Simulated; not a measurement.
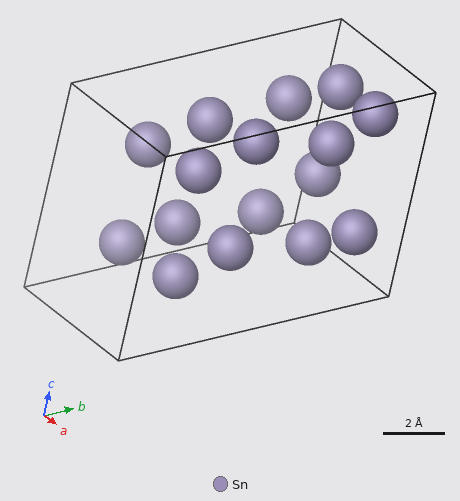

Starting frame of a dynamics run of a 16-atom cell of Sn. It starts from the last geometry of an earlier run, with fresh velocities. Style: spheres-only. Shown: the reduced simulation cell, slightly off an axis. Lengths and directions refer to the drawn axes.

Computed with an electronic-structure code, DFT PBEsol, scalar-relativistic, plane waves, PAW.

Input file:
```yaml
crystal:
  lattice:
    - [-6.7934008511, -6.7934008511, 0.0]
    - [0.0, -6.7934008511, 6.7934008511]
    - [-6.7934008511, 0.0, 6.7934008511]
  atoms:
    - { symbol: Sn, position: [0.7881585071, 0.2387784899, 0.2632971483] }
    - { symbol: Sn, position: [0.2381548366, 0.238452476, 0.2302474047] }
    - { symbol: Sn, position: [0.7553423639, 0.7434840762, 0.2568381127] }
    - { symbol: Sn, position: [0.3266391918, 0.7160452459, 0.2619223695] }
    - { symbol: Sn, position: [0.7663203839, 0.242957208, 0.7710438549] }
    - { symbol: Sn, position: [0.242942168, 0.2498908522, 0.7080137571] }
    - { symbol: Sn, position: [0.741967128, 0.7493315293, 0.7356064225] }
    - { symbol: Sn, position: [0.2115824564, 0.7732835797, 0.7586009164] }
    - { symbol: Sn, position: [0.4087287027, 0.3634056538, 0.3498447772] }
    - { symbol: Sn, position: [0.8693339596, 0.3925483897, 0.3830843783] }
    - { symbol: Sn, position: [0.3572530871, 0.8918104827, 0.4025713264] }
    - { symbol: Sn, position: [0.9450787174, 0.8315247041, 0.3486748337] }
    - { symbol: Sn, position: [0.384364305, 0.4081227223, 0.8302521609] }
    - { symbol: Sn, position: [0.8491751714, 0.4064847823, 0.891726326] }
    - { symbol: Sn, position: [0.3980346253, 0.8848259623, 0.8457552296] }
    - { symbol: Sn, position: [0.8408914377, 0.8512455898, 0.883763008] }
basis:
  ecutwfc: 420
kpoints:
  mp_grid: { grid: [2, 2, 2], shift: [0.5, 0.5, 0.5] }
hamiltonian:
  xc: pbesol
scf:
  occupations: { method: fermi_dirac, width: 0.1723 }
  lower_state_search: "off"
  convergence: { dr2_threshold: 1.0e-07 }
output:
  forces: true
  stress: true
md:
  timestep: 3.0
  n_steps: 45
  ensemble: nvt_langevin
  temperature: 2000.0
  initial_velocities: maxwell_boltzmann
  seed: 68207
  friction: 0.02
```

Launched with:
```bash
dft run input.yaml --threads 4 --pin off --max-ram 9216MiB --backend cpu --events-out ev --progress --plain --runs-dir out
```

What does the trajectory do?

Over the second half the temperature averages 1687 K (spread ±268 K). The potential energy still changes at the end, so equilibrium isn't shown. The potential energy in the second half lies on average 113 meV per atom above the first frame. The mean pressure there is −1.1 GPa. Root-mean-square distances from the starting positions over the second half, with the common drift of all atoms taken out: Sn 0.44 Å. The run lasts only 135 fs, too short to tell vibration from diffusion.

Along the run (each row but the first and the last is the mean over the interval that it begins):

```tsv
time (fs)	potential energy (meV/atom)	T (K)	p (GPa)
0.0	0.0	1875	-2.1
12.0	-22.7	2176	-2.2
24.0	-13.4	2247	-2.0
36.0	11.1	2155	-1.7
48.0	41.8	1827	-1.4
60.0	65.1	1844	-1.2
72.0	84.5	1657	-1.2
84.0	109.2	1505	-1.1
96.0	127.8	1394	-1.1
108.0	137.2	1676	-1.0
120.0	121.2	2008	-1.1
132.0	106.5	2153	-1.3
```

The paths of the atoms:

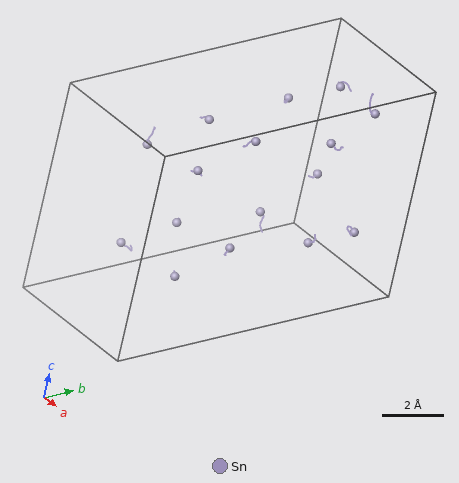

The run took 18 min on 4 threads of AMD EPYC (Zen 3), on a shared host, peak memory 2.1 GiB.
